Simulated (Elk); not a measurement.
MgPd: single-point calculation (part 2 of 2)

The same run, continued: MgPd (4 atoms in the cell); DFT, PBE, all-electron APW+lo, Dirac cores, scalar-relativistic bands, no spin polarisation (Elk 11.2.3 (patched build)); R·Gmax 7, 7×7×7 k-mesh. The structure derives from an entry of the Crystallography Open Database.

Geometry of the input (Å; fractional positions):
```
0.0000  3.1600  3.1600
3.1600  0.0000  3.1600
3.1600  3.1600  0.0000
Mg 0.0000  0.0000  0.0000
Mg 0.5000  0.5000  0.5000
Pd 0.2500  0.2500  0.2500
Pd 0.7500  0.7500  0.7500
```

### INFO.OUT, continued
```
Energies :
 Fermi                       :     0.22942398980253
 sum of occupied eigenvalues :     -6247.8160694199
 electron kinetic            :      10942.206437036
 core electron kinetic       :      10500.881263757
 Coulomb                     :     -21115.635714731
 Coulomb potential           :     -16771.218705007
 nuclear-nuclear             :     -1222.0693947490
 electron-nuclear            :     -23050.317086807
 Hartree                     :      3156.7507668255
 Madelung                    :     -12730.026362227
 xc potential                :     -418.80380144861
 exchange                    :     -315.60789122728
 correlation                 :     -5.8277663829876
 electron entropic           :    -0.90063032657161E-03
 total energy                :     -10494.865835935

Charges :
 core                        :    64.00000000
 valence                     :    52.00000000
 interstitial                :    4.036461285
 muffin-tins (core leakage)
  species : 1 (Mg)
   atom 1                    :    10.65111982     (  0.1498889072E-02)
   atom 2                    :    10.65111982     (  0.1498889072E-02)
  species : 2 (Pd)
   atom 1                    :    45.33064954     ( -0.2382573896E-05)
   atom 2                    :    45.33064954     ( -0.2382573896E-05)
 total in muffin-tins        :    111.9635387
 total calculated charge     :    115.9964314
 total charge                :    116.0000000
 error                       :   0.3568592608E-02

RMS change in Kohn-Sham potential (target) :   0.5302452414E-07 (  0.1000000000E-05)
Absolute change in total energy (target)   :   0.5569265340E-05 (  0.1000000000E-04)

Convergence targets achieved

┌──────────────────┐
│ Loop number : 18 │
└──────────────────┘

Energies :
 Fermi                       :     0.22942399966554
 sum of occupied eigenvalues :     -6247.8160679574
 electron kinetic            :      10942.206436279
 core electron kinetic       :      10500.881263466
 Coulomb                     :     -21115.635712564
 Coulomb potential           :     -16771.218705645
 nuclear-nuclear             :     -1222.0693947490
 electron-nuclear            :     -23050.317081777
 Hartree                     :      3156.7507639617
 Madelung                    :     -12730.026359742
 xc potential                :     -418.80379859166
 exchange                    :     -315.60789110502
 correlation                 :     -5.8277663821030
 electron entropic           :    -0.90063034129652E-03
 total energy                :     -10494.865834403

Charges :
 core                        :    64.00000000
 valence                     :    52.00000000
 interstitial                :    4.036461331
 muffin-tins (core leakage)
  species : 1 (Mg)
   atom 1                    :    10.65111984     (  0.1498889066E-02)
   atom 2                    :    10.65111984     (  0.1498889066E-02)
  species : 2 (Pd)
   atom 1                    :    45.33064950     ( -0.2382576167E-05)
   atom 2                    :    45.33064950     ( -0.2382576167E-05)
 total in muffin-tins        :    111.9635387
 total calculated charge     :    115.9964314
 total charge                :    116.0000000
 error                       :   0.3568591752E-02

┌──────────────────────────────┐
│ Self-consistent loop stopped │
└──────────────────────────────┘

Warning : the lowest level lies among the core levels :   -2.875615341      -2.529471957

Warning : core states of species 1 leak from the muffin-tin :   0.1498889066E-02

Wrote STATE.OUT
```

### File EVALCORE.OUT
```
Species :    1 (Mg), atom :    1
 n =  1, l =  0, k =  1 :   -45.87658942
 n =  2, l =  0, k =  1 :   -2.529471957

Species :    1 (Mg), atom :    2
 n =  1, l =  0, k =  1 :   -45.87658942
 n =  2, l =  0, k =  1 :   -2.529471957

Species :    2 (Pd), atom :    1
 n =  1, l =  0, k =  1 :   -887.3618356
 n =  2, l =  0, k =  1 :   -129.3190755
 n =  2, l =  1, k =  1 :   -119.9309308
 n =  2, l =  1, k =  2 :   -114.0728158
 n =  3, l =  0, k =  1 :   -23.11161690
 n =  3, l =  1, k =  1 :   -19.40693066
 n =  3, l =  1, k =  2 :   -18.38570227
 n =  3, l =  2, k =  2 :   -11.82874547
 n =  3, l =  2, k =  3 :   -11.62509510

Species :    2 (Pd), atom :    2
 n =  1, l =  0, k =  1 :   -887.3618356
 n =  2, l =  0, k =  1 :   -129.3190755
 n =  2, l =  1, k =  1 :   -119.9309308
 n =  2, l =  1, k =  2 :   -114.0728158
 n =  3, l =  0, k =  1 :   -23.11161690
 n =  3, l =  1, k =  1 :   -19.40693066
 n =  3, l =  1, k =  2 :   -18.38570227
 n =  3, l =  2, k =  2 :   -11.82874547
 n =  3, l =  2, k =  3 :   -11.62509510
```

### File LINENGY.OUT
```
Species : 1 (Mg), atom : 1
 APW functions :
  l = 0, energy derivative = 0 :   0.1500000000
  l = 1, energy derivative = 0 :   0.1500000000
  l = 2, energy derivative = 0 :   0.1500000000
  l = 3, energy derivative = 0 :   0.1500000000
  l = 4, energy derivative = 0 :   0.1500000000
  l = 5, energy derivative = 0 :   0.1500000000
  l = 6, energy derivative = 0 :   0.1500000000
  l = 7, energy derivative = 0 :   0.1500000000
  l = 8, energy derivative = 0 :   0.1500000000
 local-orbital functions :
  l.o. = 1, l = 0, energy derivative = 0 :   0.1500000000
  l.o. = 1, l = 0, energy derivative = 1 :   0.1500000000
  l.o. = 2, l = 1, energy derivative = 0 :   0.1500000000
  l.o. = 2, l = 1, energy derivative = 1 :   0.1500000000
  l.o. = 3, l = 1, energy derivative = 0 :   0.1500000000
  l.o. = 3, l = 1, energy derivative = 0 :   -1.307600344
  l.o. = 4, l = 2, energy derivative = 0 :   0.3000000000
  l.o. = 4, l = 2, energy derivative = 1 :   0.3000000000
  l.o. = 5, l = 1, energy derivative = 0 :   0.1500000000
  l.o. = 5, l = 1, energy derivative = 1 :   0.1500000000
  l.o. = 5, l = 1, energy derivative = 2 :   0.1500000000
  l.o. = 6, l = 2, energy derivative = 0 :   0.3000000000
  l.o. = 6, l = 2, energy derivative = 1 :   0.3000000000
  l.o. = 6, l = 2, energy derivative = 2 :   0.3000000000

Species : 1 (Mg), atom : 2
 APW functions :
  l = 0, energy derivative = 0 :   0.1500000000
  l = 1, energy derivative = 0 :   0.1500000000
  l = 2, energy derivative = 0 :   0.1500000000
  l = 3, energy derivative = 0 :   0.1500000000
  l = 4, energy derivative = 0 :   0.1500000000
  l = 5, energy derivative = 0 :   0.1500000000
  l = 6, energy derivative = 0 :   0.1500000000
  l = 7, energy derivative = 0 :   0.1500000000
  l = 8, energy derivative = 0 :   0.1500000000
 local-orbital functions :
  l.o. = 1, l = 0, energy derivative = 0 :   0.1500000000
  l.o. = 1, l = 0, energy derivative = 1 :   0.1500000000
  l.o. = 2, l = 1, energy derivative = 0 :   0.1500000000
  l.o. = 2, l = 1, energy derivative = 1 :   0.1500000000
  l.o. = 3, l = 1, energy derivative = 0 :   0.1500000000
  l.o. = 3, l = 1, energy derivative = 0 :   -1.307600344
  l.o. = 4, l = 2, energy derivative = 0 :   0.3000000000
  l.o. = 4, l = 2, energy derivative = 1 :   0.3000000000
  l.o. = 5, l = 1, energy derivative = 0 :   0.1500000000
  l.o. = 5, l = 1, energy derivative = 1 :   0.1500000000
  l.o. = 5, l = 1, energy derivative = 2 :   0.1500000000
  l.o. = 6, l = 2, energy derivative = 0 :   0.3000000000
  l.o. = 6, l = 2, energy derivative = 1 :   0.3000000000
  l.o. = 6, l = 2, energy derivative = 2 :   0.3000000000

Species : 2 (Pd), atom : 1
 APW functions :
  l = 0, energy derivative = 0 :   0.1500000000
  l = 1, energy derivative = 0 :   0.1500000000
  l = 2, energy derivative = 0 :   0.1500000000
  l = 3, energy derivative = 0 :   0.1500000000
  l = 4, energy derivative = 0 :   0.1500000000
  l = 5, energy derivative = 0 :   0.1500000000
  l = 6, energy derivative = 0 :   0.1500000000
  l = 7, energy derivative = 0 :   0.1500000000
  l = 8, energy derivative = 0 :   0.1500000000
 local-orbital functions :
  l.o. = 1, l = 0, energy derivative = 0 :   0.1500000000
  l.o. = 1, l = 0, energy derivative = 1 :   0.1500000000
  l.o. = 2, l = 1, energy derivative = 0 :   0.1500000000
  l.o. = 2, l = 1, energy derivative = 1 :   0.1500000000
  l.o. = 3, l = 2, energy derivative = 0 :   0.1500000000
  l.o. = 3, l = 2, energy derivative = 1 :   0.1500000000
  l.o. = 4, l = 0, energy derivative = 0 :   0.1500000000
  l.o. = 4, l = 0, energy derivative = 0 :   -2.875492983
  l.o. = 5, l = 1, energy derivative = 0 :   0.1500000000
  l.o. = 5, l = 1, energy derivative = 0 :   -1.616259463
  l.o. = 6, l = 2, energy derivative = 0 :   0.1500000000
  l.o. = 6, l = 2, energy derivative = 0 :   0.1601369955

Species : 2 (Pd), atom : 2
 APW functions :
  l = 0, energy derivative = 0 :   0.1500000000
  l = 1, energy derivative = 0 :   0.1500000000
  l = 2, energy derivative = 0 :   0.1500000000
  l = 3, energy derivative = 0 :   0.1500000000
  l = 4, energy derivative = 0 :   0.1500000000
  l = 5, energy derivative = 0 :   0.1500000000
  l = 6, energy derivative = 0 :   0.1500000000
  l = 7, energy derivative = 0 :   0.1500000000
  l = 8, energy derivative = 0 :   0.1500000000
 local-orbital functions :
  l.o. = 1, l = 0, energy derivative = 0 :   0.1500000000
  l.o. = 1, l = 0, energy derivative = 1 :   0.1500000000
  l.o. = 2, l = 1, energy derivative = 0 :   0.1500000000
  l.o. = 2, l = 1, energy derivative = 1 :   0.1500000000
  l.o. = 3, l = 2, energy derivative = 0 :   0.1500000000
  l.o. = 3, l = 2, energy derivative = 1 :   0.1500000000
  l.o. = 4, l = 0, energy derivative = 0 :   0.1500000000
  l.o. = 4, l = 0, energy derivative = 0 :   -2.875492983
  l.o. = 5, l = 1, energy derivative = 0 :   0.1500000000
  l.o. = 5, l = 1, energy derivative = 0 :   -1.616259463
  l.o. = 6, l = 2, energy derivative = 0 :   0.1500000000
  l.o. = 6, l = 2, energy derivative = 0 :   0.1601369955
```

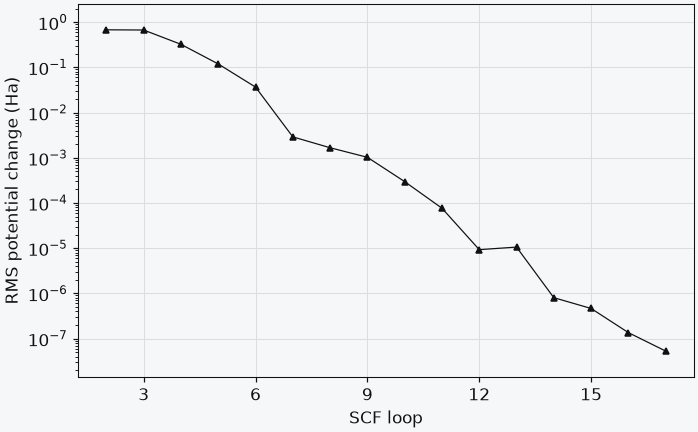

*Convergence of the self-consistent field: RMS potential change against the SCF loop.*

The residual falls almost steadily, with no more than small rises.

### Summary

```json
{"quantity": "outcome", "value": "converged"}
{"quantity": "space group (tolerance 0.01 Å)", "value": "Pm-3m (221)"}
{"quantity": "total energy", "value": "−10494.865834 hartree"}
{"quantity": "Fermi energy", "value": "0.229424 hartree"}
{"quantity": "wall time", "value": "15 s"}
{"quantity": "peak memory", "value": "0.06 GiB"}
```

Warnings of the run: the lowest level lies among the core levels :   -2.875615341      -2.529471957 is it the species file's wish, or a core state in the basis a second time?; core states of species 1 leak from the muffin-tin.

Hardware used: one thread of Arm Neoverse V1. The host was shared with other jobs.
